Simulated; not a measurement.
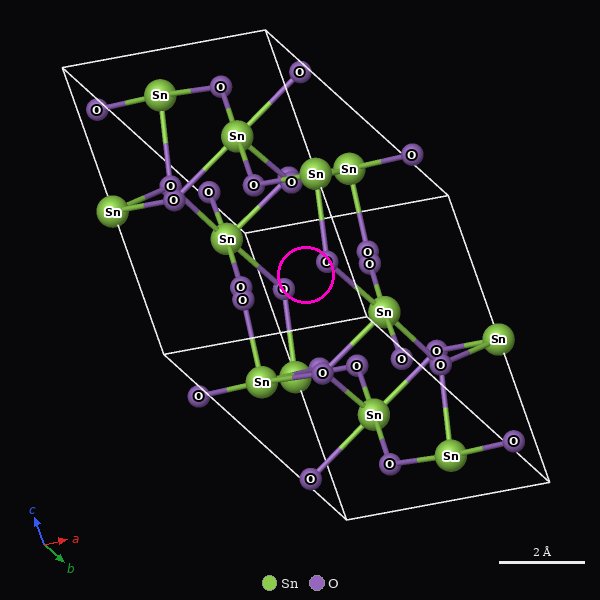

The figure gives a ball-and-stick picture of the atoms, viewed from a general direction. Atoms at the boundary of the supercell (the box) are drawn once for each face, edge or corner they touch. The host is SnO₂, in a cell of 24 sites, and the cell carries a charge of -3. A ring marks the defect's site.

Question: How does this supercell depart from the perfect host?

Answer: A tin vacancy. Around the empty site lie six O at about 2.2 Å.

The numbers come from DFT PBE, scalar-relativistic, plane waves, PAW, using a cutoff energy of 420 eV, k-point mesh 3×3×3, Gaussian smearing of 0.01 eV, collinear spins.

Question: Is a magnetic moment found?

Answer: Yes, a net moment of 1.0 μB per cell in this solution, though bands are partly filled on the k-mesh, so it needn't be a moment of the defect.

The atoms were relaxed in the host's cell with the program, DFT PBE, scalar-relativistic, plane waves, PAW.

Cost: the PBE relaxation behind this (23 atoms in its input) took 3 min of wall time on 4 threads of Arm Neoverse V1, with a peak memory of 1.3 GiB. The machine was shared with other jobs. The program was a development build.
